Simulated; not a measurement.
Read the following structure.

```yaml
crystal:
  lattice:
    - [3.00430, 0.00000, 0.00000]
    - [-1.50215, 2.60180, 0.00000]
    - [0.00000, 0.00000, 14.21610]
  atoms:
    - { symbol: W, position: [0.00000, 0.00000, 0.00000] }
    - { symbol: N, position: [0.33333, 0.66667, 0.92776] }
    - { symbol: N, position: [0.00000, 0.00000, 0.73891] }
    - { symbol: W, position: [0.66667, 0.33333, 0.33333] }
    - { symbol: N, position: [0.00000, 0.00000, 0.26109] }
    - { symbol: N, position: [0.66667, 0.33333, 0.07224] }
    - { symbol: W, position: [0.33333, 0.66667, 0.66667] }
    - { symbol: N, position: [0.66667, 0.33333, 0.59442] }
    - { symbol: N, position: [0.33333, 0.66667, 0.40558] }
```

> Summarise the structure in words.

The compound is WN₂. The space group is R-3m (No. 166); the lattice is rhombohedral (trigonal R). In terms of structure types, this is cadmium chloride (CdCl₂) type. The cell has 9 atoms, namely 3 W, 6 N. The neighbours of W are six N in a distorted octahedral arrangement at 2.02 Å. N bonds to three W in a trigonal pyramidal arrangement at 2.02 Å. Some metal-metal contacts may not be counted. The contacts within bonding distance build WN2 layers parallel to (001).

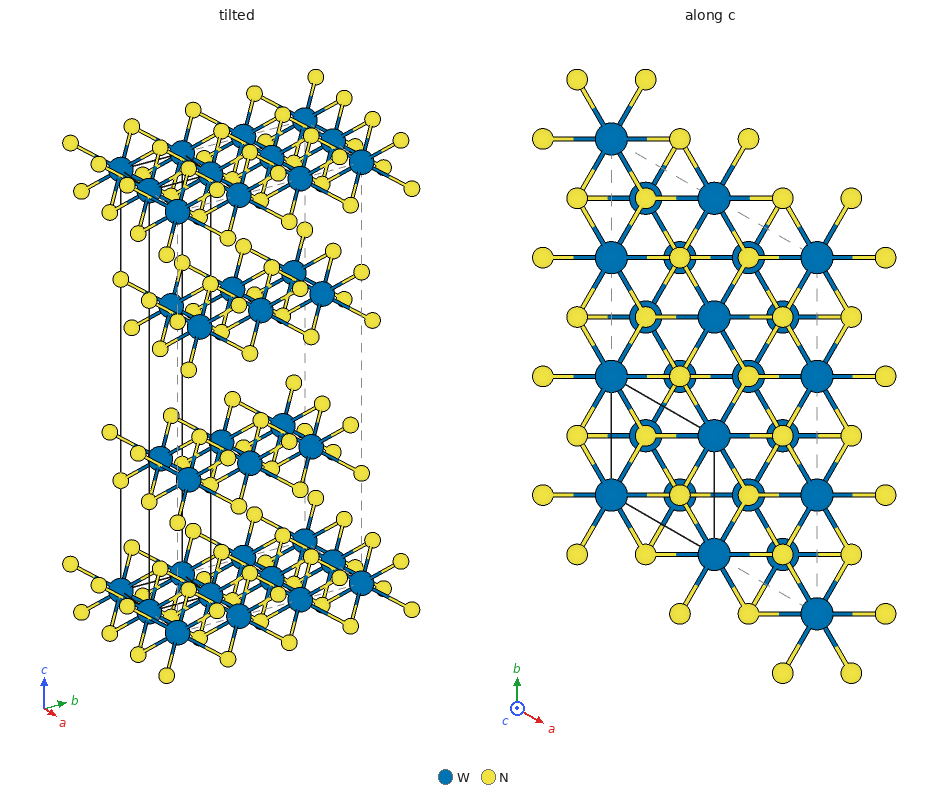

An orthographic ball-and-stick view of the structure, slightly off an axis and along the c axis. Shown are 2×3×1 repeats of the conventional unit cell, one of them outlined in solid lines. Some neighbours outside the box are added. Colours: tungsten blue, nitrogen yellow.

The initial geometry was a structure based on an entry of the Crystallography Open Database. Earlier steps of the study, as a rule a relaxation of our own, may have changed the cell and positions, so they can lie some per cent off the listed ones. It was run through an electronic-structure code as a DFT input.

Time and hardware: the r2SCAN single point behind this (3 atoms in its input) took 3.2 s of wall time on 4 threads of Arm Neoverse V1, with a peak memory of 0.47 GiB. Command: `dft run input.yaml --threads 4 --pin off --max-ram 4608MiB --backend cpu --events-out ev --progress --plain --runs-dir out`. The host was shared, and the program was a development build.
